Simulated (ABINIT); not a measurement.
Cd2SeS: geometry relaxation (part 4 of 4)

The same run, continued: Cd2SeS (4 atoms in the cell); Kohn-Sham DFT of a periodic cell, LDA, JTH PAW LDA v2.0, no spin polarisation (ABINIT 10.8.3); cutoff 598.65 eV, 6×6×3 k-mesh, fermi-dirac of 0.05 eV. The structure derives from a Materials Project entry.

Geometry of the input (Å; fractional positions):
```
4.2977  0.0000  0.0000
-2.1488  3.7219  0.0000
0.0000  0.0000  7.0079
Cd 0.3333  0.6667  0.0096
Cd 0.0000  0.0000  0.4902
Se 0.3333  0.6667  0.6257
S  0.0000  0.0000  0.1224
```

Log, continued:
```
---SELF-CONSISTENT-FIELD CONVERGENCE--------------------------------------------

--- !BeginCycle
iteration_state: {dtset: 1, itime: 8, icycle: 1, }
solver: {iscf: 17, nstep: 100, nline: 4, wfoptalg: 10, }
tolerances: {tolvrs: 1.00E-09, }
...

     iter   Etot(hartree)      deltaE(h)  residm     nres2
 ETOT  1  -115.48483870849    -1.155E+02 3.553E-06 1.407E-02
 ETOT  2  -115.48478653311     5.218E-05 9.309E-08 1.180E-03
 ETOT  3  -115.48478119584     5.337E-06 1.157E-07 1.123E-04
 ETOT  4  -115.48478063609     5.598E-07 1.530E-07 3.170E-05
 ETOT  5  -115.48478051652     1.196E-07 1.934E-08 7.380E-06
 ETOT  6  -115.48478048743     2.909E-08 2.442E-08 1.626E-06
 ETOT  7  -115.48478048517     2.261E-09 1.998E-08 5.017E-07
 ETOT  8  -115.48478048399     1.181E-09 1.927E-08 4.577E-08
 ETOT  9  -115.48478048430    -3.067E-10 1.795E-08 2.110E-08
 ETOT 10  -115.48478048439    -9.658E-11 2.179E-08 1.286E-08
 ETOT 11  -115.48478048444    -4.367E-11 2.019E-08 1.420E-08
 ETOT 12  -115.48478048447    -3.740E-11 1.908E-08 4.495E-08
 ETOT 13  -115.48478048443     4.641E-11 2.792E-08 5.995E-10

 At SCF step   13       nres2   =  6.00E-10 < tolvrs=  1.00E-09 =>converged.

 Cartesian components of stress tensor (hartree/bohr^3)
  sigma(1 1)= -1.94920309E-06  sigma(3 2)=  0.00000000E+00
  sigma(2 2)= -1.94920336E-06  sigma(3 1)=  0.00000000E+00
  sigma(3 3)= -3.97200731E-06  sigma(2 1)=  9.03091403E-14

--- !ResultsGS
iteration_state: {dtset: 1, itime: 8, icycle: 1, }
comment   : Summary of ground state results
lattice_vectors:
- [  7.8597505,   0.0000000,   0.0000000, ]
- [ -3.9298752,   6.8067436,   0.0000000, ]
- [  0.0000000,   0.0000000,  12.8341833, ]
lattice_lengths: [   7.85975,    7.85975,   12.83418, ]
lattice_angles: [ 90.000,  90.000, 120.000, ] # degrees, (23, 13, 12)
lattice_volume:   6.8661990E+02
convergence: {deltae:  4.641E-11, res2:  5.995E-10, residm:  2.792E-08, diffor: null, }
etotal    :  -1.15484780E+02
entropy   :   0.00000000E+00
fermie    :   1.13866161E-01
cartesian_stress_tensor: # hartree/bohr^3
- [ -1.94920309E-06,   9.03091403E-14,   0.00000000E+00, ]
- [  9.03091403E-14,  -1.94920336E-06,   0.00000000E+00, ]
- [  0.00000000E+00,   0.00000000E+00,  -3.97200731E-06, ]
pressure_GPa:   7.7185E-02
xred      :
- [  3.3333E-01,   6.6667E-01,   1.0552E-02, Cd]
- [ -3.3333E-11,   3.3333E-11,   4.8889E-01, Cd]
- [  3.3333E-01,   6.6667E-01,   6.2705E-01, Se]
- [ -3.3333E-11,   3.3333E-11,   1.2151E-01,  S]
cartesian_forces: # hartree/bohr
- [  4.11103924E-28,  -1.18675481E-27,   2.20632397E-04, ]
- [ -6.85173207E-28,   7.12052884E-28,  -3.18987376E-04, ]
- [  4.11103924E-28,   7.91169871E-29,  -6.39762289E-05, ]
- [ -1.37034641E-28,   3.95584936E-28,   1.62331207E-04, ]
force_length_stats: {min:   6.39762289E-05, max:   3.18987376E-04, mean:   1.91481802E-04, }
...

 Integrated electronic density in atomic spheres:
 ------------------------------------------------
 Atom  Sphere_radius  Integrated_density
    1        2.50234         10.49637508
    2        2.50234         10.54273910
    3        2.21132          4.00738224
    4        1.90380          3.54885095

---OUTPUT-----------------------------------------------------------------------

 Cartesian coordinates (xcart) [bohr]
 -4.57506721218341E-10  4.53782905737597E+00  1.35420371758935E-01
 -3.92987556663232E-10  2.26891471630537E-10  6.27445765661489E+00
 -4.57506721218341E-10  4.53782905737597E+00  8.04770105138980E+00
 -3.92987556663232E-10  2.26891471630537E-10  1.55946889994743E+00
 Reduced coordinates (xred)
  3.33333333300000E-01  6.66666666700000E-01  1.05515378831891E-02
 -3.33333360913457E-11  3.33333360913457E-11  4.88886397226050E-01
  3.33333333300000E-01  6.66666666700000E-01  6.27052055856712E-01
 -3.33333360913457E-11  3.33333360913457E-11  1.21509009034048E-01
 Cartesian forces (fcart) [Ha/bohr]; max,rms= 3.18987E-04 1.22772E-04 (free atoms)
  4.11103924332301E-28 -1.18675480686035E-27  2.20632397037827E-04
 -6.85173207220502E-28  7.12052884109976E-28 -3.18987375565207E-04
  4.11103924332301E-28  7.91169871302582E-29 -6.39762289340241E-05
 -1.37034641444100E-28  3.95584935620117E-28  1.62331207461404E-04
 Gradient of E wrt nuclear positions in reduced coordinates (gred)
 -3.23117426778526E-27  9.69352280335579E-27 -2.83163663531264E-03
  5.38529044630877E-27 -7.53940662483228E-27  4.09394246257412E-03
 -3.23117426778526E-27  1.07705808926175E-27  8.21082651826839E-04
  1.07705808926175E-27 -3.23117426778526E-27 -2.08338847908832E-03
 Scale of Primitive Cell (acell) [bohr]
  7.85975048288145E+00  7.85975048305218E+00  1.28341833444667E+01
 Real space primitive translations (rprimd) [bohr]
  7.85975048288145E+00  0.00000000000000E+00  0.00000000000000E+00
 -3.92987524153750E+00  6.80674358572362E+00  0.00000000000000E+00
  0.00000000000000E+00  0.00000000000000E+00  1.28341833444667E+01
 Unitary Cell Volume (ucvol) [Bohr^3]=  6.86619904376731E+02
 Angles (23,13,12)= [degrees]
  9.00000000000000E+01  9.00000000000000E+01  1.20000000000096E+02
 Lengths [Bohr]
  7.85975048288145E+00  7.85975048305218E+00  1.28341833444667E+01
 Stress tensor in cartesian coordinates (strten) [Ha/bohr^3]
 -1.94920309148135E-06  9.03091402781255E-14  0.00000000000000E+00
  9.03091402781255E-14 -1.94920335514371E-06  0.00000000000000E+00
  0.00000000000000E+00  0.00000000000000E+00 -3.97200730987372E-06
 Total energy (etotal) [Ha]= -1.15484780484427E+02

 Difference of energy with previous step (new-old):
           Absolute (Ha)=-5.68052E-06
           Relative     =-4.91885E-08

 At Broyd/MD step   8, gradients are converged :
  max grad (force/stress) = 3.9720E-04 < tolmxf= 5.0000E-04 ha/bohr (free atoms)

================================================================================

 ----iterations are completed or convergence reached----

 Mean square residual over all n,k,spin=   77.415E-12; max=  27.923E-09
 reduced coordinates (array xred) for    4 atoms
       0.333333333300      0.666666666700      0.010551537883
      -0.000000000033      0.000000000033      0.488886397226
       0.333333333300      0.666666666700      0.627052055857
      -0.000000000033      0.000000000033      0.121509009034
 rms dE/dt=  1.5790E-03; max dE/dt=  3.9160E-03; dE/dt below (all hartree)
    1       0.000000000000      0.000000000000     -0.003009596498
    2       0.000000000000     -0.000000000000      0.003915982600
    3       0.000000000000      0.000000000000      0.000643122789
    4       0.000000000000     -0.000000000000     -0.002261348342

 cartesian coordinates (angstrom) at end:
    1     -0.00000000024210     2.40131572250773     0.07166137457822
    2     -0.00000000020796     0.00000000012007     3.32030000040391
    3     -0.00000000024210     2.40131572250773     4.25865999366647
    4     -0.00000000020796     0.00000000012007     0.82523540240430

 cartesian forces (hartree/bohr) at end:
    1      0.00000000000000    -0.00000000000000     0.00022063239704
    2     -0.00000000000000     0.00000000000000    -0.00031898737557
    3      0.00000000000000     0.00000000000000    -0.00006397622893
    4     -0.00000000000000     0.00000000000000     0.00016233120746
 frms,max,avg= 1.2277214E-04 3.1898738E-04   0.000E+00  0.000E+00  1.387E-05 h/b

 cartesian forces (eV/Angstrom) at end:
    1      0.00000000000000    -0.00000000000000     0.01134537401564
    2     -0.00000000000000     0.00000000000000    -0.01640299036153
    3      0.00000000000000     0.00000000000000    -0.00328978996336
    4     -0.00000000000000     0.00000000000000     0.00834740630925
 frms,max,avg= 6.3131973E-03 1.6402990E-02   0.000E+00  0.000E+00  7.130E-04 e/A
 length scales=  7.859750482881  7.859750483052 12.834183344467 bohr
              =  4.159200836103  4.159200836193  6.791557341835 angstroms
 Fermi (or HOMO) energy (eV) =   3.09846   Average Vxc (eV)=  -9.41449
 Eigenvalues (   eV  ) for nkpt=  17  k points:
 kpt#   1, nband= 22, wtk=  0.00926, kpt=  0.0000  0.0000  0.0000 (reduced coord)
 -10.10051   -9.62657   -5.34300   -5.34300   -5.31447   -5.17563   -5.17563   -4.90772
  -4.90772   -4.77931   -4.77931   -4.47410   -2.07089    1.74704    1.74704    2.58325
   2.78543    2.78543    3.37102    5.02036    8.65306    8.65306
 prteigrs : prtvol=0 or 1, do not print more k-points.

--- !EnergyTerms
iteration_state     : {dtset: 1, itime: 8, icycle: 1, }
comment             : Components of total free energy in Hartree
kinetic             :  3.35381078811887E+01
hartree             :  2.86589996217196E+01
xc                  : -1.63639019136574E+01
Ewald energy        : -8.44500905227025E+01
psp_core            :  4.36256719645105E+00
local_psp           : -8.86803352605665E+01
PAW spherical_terms :  7.44987139511090E+00
internal            : -1.15484781602456E+02
'-kT*entropy'       : -2.05181104314135E-06
total_energy        : -1.15484783654267E+02
total_energy_eV     : -3.14250105354982E+03
...

--- !EnergyTermsDC
iteration_state     : {dtset: 1, itime: 8, icycle: 1, }
comment             : '"Double-counting" decomposition of free energy'
band_energy         : -4.86534111869677E+00
Ewald energy        : -8.44500905227025E+01
psp_core            :  4.36256719645105E+00
xc_dc               : -2.97969934883232E+01
PAW spherical_terms : -7.34920499344568E-01
internal            : -1.15484778432616E+02
'-kT*entropy'       : -2.05181104314135E-06
total_energy_dc     : -1.15484780484427E+02
total_energy_dc_eV  : -3.14250096729407E+03
...

--- !EnergyTermsWithPAWCore
iteration_state     : {dtset: 1, itime: 8, icycle: 1, }
comment             : 'Components of total free energy, including PAW core contributions'
Total energy        : -1.40043581835261E+04
Total energy DC     : -1.40043581803563E+04
Total energy (eV)   : -3.81077999658994E+05
Total energy DC (eV): -3.81077999572738E+05
...

 rms coord change=  6.5120E-04   atom, delta coord (reduced):
     1        0.000000000000      0.000000000000      0.000907537883
     2        0.000000000000      0.000000000000     -0.001340602774
     3        0.000000000000      0.000000000000      0.001306055857
     4        0.000000000000      0.000000000000     -0.000872990966

 Cartesian components of stress tensor (hartree/bohr^3)
  sigma(1 1)= -1.94920309E-06  sigma(3 2)=  0.00000000E+00
  sigma(2 2)= -1.94920336E-06  sigma(3 1)=  0.00000000E+00
  sigma(3 3)= -3.97200731E-06  sigma(2 1)=  9.03091403E-14

-Cartesian components of stress tensor (GPa)         [Pressure=  7.7185E-02 GPa]
- sigma(1 1)= -5.73475349E-02  sigma(3 2)=  0.00000000E+00
- sigma(2 2)= -5.73475426E-02  sigma(3 1)=  0.00000000E+00
- sigma(3 3)= -1.16860490E-01  sigma(2 1)=  2.65698664E-09

== END DATASET(S) ==============================================================
================================================================================

 -outvars: echo values of variables after computation  --------
            acell      7.8597504829E+00  7.8597504831E+00  1.2834183344E+01 Bohr
           etotal     -1.1548478048E+02
            fcart      4.1110392433E-28 -1.1867548069E-27  2.2063239704E-04
                      -6.8517320722E-28  7.1205288411E-28 -3.1898737557E-04
                       4.1110392433E-28  7.9116987130E-29 -6.3976228934E-05
                      -1.3703464144E-28  3.9558493562E-28  1.6233120746E-04
            rprim      1.0000000000E+00  0.0000000000E+00  0.0000000000E+00
                      -5.0000000000E-01  8.6602540378E-01  0.0000000000E+00
                       0.0000000000E+00  0.0000000000E+00  1.0000000000E+00
           strten     -1.9492030915E-06 -1.9492033551E-06 -3.9720073099E-06
                       0.0000000000E+00  0.0000000000E+00  9.0309140278E-14
           xangst     -2.4210213054E-10  2.4013157225E+00  7.1661374578E-02
                      -2.0796005901E-10  1.2006579605E-10  3.3203000004E+00
                      -2.4210213054E-10  2.4013157225E+00  4.2586599937E+00
                      -2.0796005901E-10  1.2006579605E-10  8.2523540240E-01
             xred      3.3333333330E-01  6.6666666670E-01  1.0551537883E-02
                      -3.3333336091E-11  3.3333336091E-11  4.8888639723E-01
                       3.3333333330E-01  6.6666666670E-01  6.2705205586E-01
                      -3.3333336091E-11  3.3333336091E-11  1.2150900903E-01
 Calculation completed.
```

Trajectory as extended XYZ (Å, eV, eV/Å), 8 frames, from step=0 to step=7:
```
4
Lattice="4.2977 0.0000 0.0000 -2.1488 3.7219 0.0000 0.0000 0.0000 7.0079" Properties=species:S:1:pos:R:3:forces:R:3 step=0 energy=-3142.33468
Cd    0.0000    2.4813    0.0676    0.0000   0.0000   0.0174
Cd    0.0000    0.0000    3.4354    0.0000   0.0000  -0.0205
Se    0.0000    2.4813    4.3851    0.0000   0.0000  -0.0194
S     0.0000    0.0000    0.8576    0.0000   0.0000   0.0225
4
Lattice="4.2768 0.0000 0.0000 -2.1384 3.7038 0.0000 0.0000 0.0000 6.9739" Properties=species:S:1:pos:R:3:forces:R:3 step=1 energy=-3142.38010
Cd    0.0000    2.4692    0.0674    0.0000   0.0000   0.0195
Cd    0.0000    0.0000    3.4186    0.0000   0.0000  -0.0250
Se    0.0000    2.4692    4.3637    0.0000   0.0000  -0.0069
S     0.0000    0.0000    0.8537    0.0000   0.0000   0.0124
4
Lattice="4.1454 0.0000 0.0000 -2.0727 3.5900 0.0000 0.0000 0.0000 6.7605" Properties=species:S:1:pos:R:3:forces:R:3 step=2 energy=-3142.49675
Cd    0.0000    2.3933    0.0668    0.0000   0.0000   0.0340
Cd    0.0000    0.0000    3.3122    0.0000   0.0000  -0.0556
Se    0.0000    2.3933    4.2297    0.0000   0.0000   0.0874
S     0.0000    0.0000    0.8285    0.0000   0.0000  -0.0659
4
Lattice="4.1655 0.0000 0.0000 -2.0828 3.6074 0.0000 0.0000 0.0000 6.7937" Properties=species:S:1:pos:R:3:forces:R:3 step=3 energy=-3142.50019
Cd    0.0000    2.4050    0.0672    0.0000   0.0000   0.0308
Cd    0.0000    0.0000    3.3282    0.0000   0.0000  -0.0474
Se    0.0000    2.4050    4.2512    0.0000   0.0000   0.0649
S     0.0000    0.0000    0.8319    0.0000   0.0000  -0.0483
4
Lattice="4.1634 0.0000 0.0000 -2.0817 3.6056 0.0000 0.0000 0.0000 6.7907" Properties=species:S:1:pos:R:3:forces:R:3 step=4 energy=-3142.50034
Cd    0.0000    2.4037    0.0675    0.0000   0.0000   0.0300
Cd    0.0000    0.0000    3.3263    0.0000   0.0000  -0.0461
Se    0.0000    2.4037    4.2499    0.0000   0.0000   0.0616
S     0.0000    0.0000    0.8311    0.0000   0.0000  -0.0455
4
Lattice="4.1609 0.0000 0.0000 -2.0804 3.6034 0.0000 0.0000 0.0000 6.7882" Properties=species:S:1:pos:R:3:forces:R:3 step=5 energy=-3142.50055
Cd    0.0000    2.4023    0.0683    0.0000   0.0000   0.0264
Cd    0.0000    0.0000    3.3237    0.0000   0.0000  -0.0404
Se    0.0000    2.4023    4.2502    0.0000   0.0000   0.0479
S     0.0000    0.0000    0.8294    0.0000   0.0000  -0.0338
4
Lattice="4.1590 0.0000 0.0000 -2.0795 3.6018 0.0000 0.0000 0.0000 6.7883" Properties=species:S:1:pos:R:3:forces:R:3 step=6 energy=-3142.50081
Cd    0.0000    2.4012    0.0701    0.0000   0.0000   0.0191
Cd    0.0000    0.0000    3.3211    0.0000   0.0000  -0.0285
Se    0.0000    2.4012    4.2537    0.0000   0.0000   0.0207
S     0.0000    0.0000    0.8269    0.0000   0.0000  -0.0113
4
Lattice="4.1592 0.0000 0.0000 -2.0796 3.6020 0.0000 0.0000 0.0000 6.7916" Properties=species:S:1:pos:R:3:forces:R:3 step=7 energy=-3142.50097
Cd    0.0000    2.4013    0.0717    0.0000   0.0000   0.0113
Cd    0.0000    0.0000    3.3203    0.0000   0.0000  -0.0164
Se    0.0000    2.4013    4.2587    0.0000   0.0000  -0.0033
S     0.0000    0.0000    0.8252    0.0000   0.0000   0.0083
```

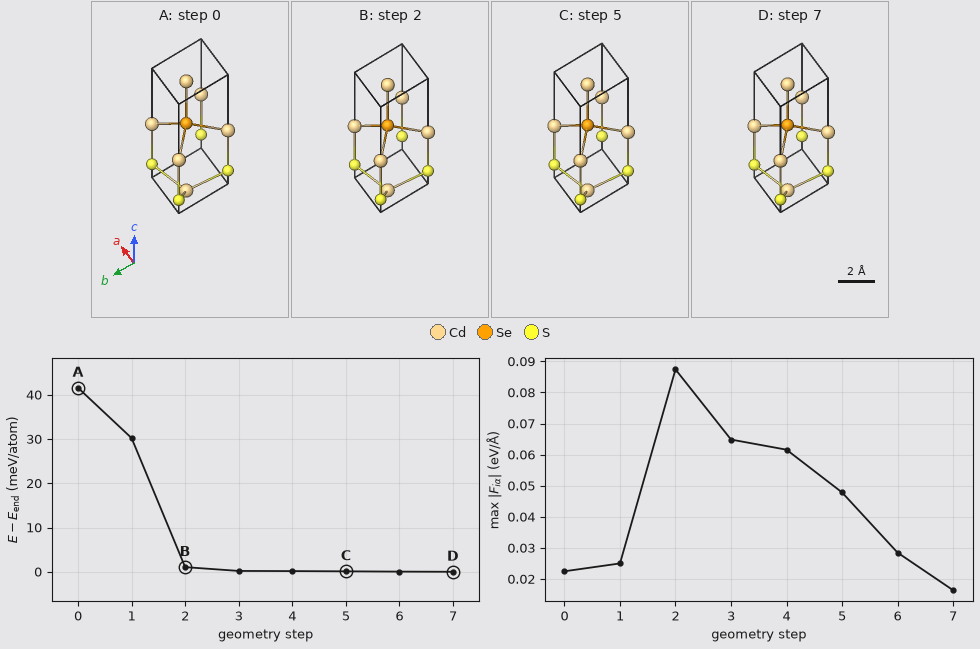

**Figure 1.** Frames of the relaxation (ball-and-stick view of the cell of the calculation, seen at an oblique angle) above the curves, on which the letters mark them (steps are counted from 0).

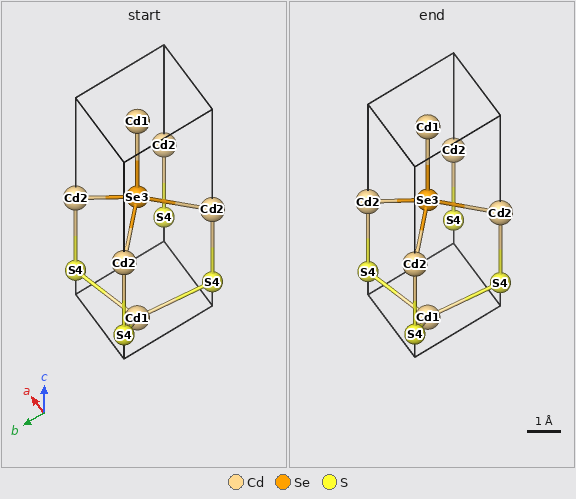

**Figure 2.** Before (left) and after (right) the relaxation, at one scale (ball-and-stick view of the cell of the calculation, seen at an oblique angle). After 7 geometry steps the energy has fallen by 41.6 meV per atom. The largest force component goes from 0.022 to 0.016 eV/Å. The largest moves relative to the cell, 0.009 Å, are those of Cd2 and Se3. By element the largest moves are Cd 0.009 Å, Se 0.009 Å, S 0.006 Å. The volume changes by −9.2 %, with a = b 4.298 → 4.159 Å (−3.2 %), c 7.008 → 6.792 Å (−3.1 %). Among the contacts that change: Cd1–S4 2.604 → 2.517 Å, Cd1–Se3 2.690 → 2.605 Å, Cd2–S4 2.578 → 2.495 Å, Cd2–Se3 2.657 → 2.578 Å. The space group stays P3m1 (No. 156). (Atoms are counted from 1 in the order of the input.)

Summary:

```csv
quantity,value
outcome,converged
space group (tolerance 0.01 Å),P3m1 (156)
electrons treated,36
free energy,−3142.5010 eV
Fermi energy,3.098 eV
gap on the k-point mesh,0.59 eV
pressure,0.08 GPa
final volume,101.75 Å³
largest force (length of the vector) at the end,0.016 eV/Å
final cell,"a = 4.159 Å, b = 4.159 Å, c = 6.792 Å, α = 90.00°, β = 90.00°, γ = 120.00°"
wall time,15 min
peak memory,0.21 GiB
```

Hardware: one thread of AMD EPYC (Zen 3). The host was shared with other jobs.
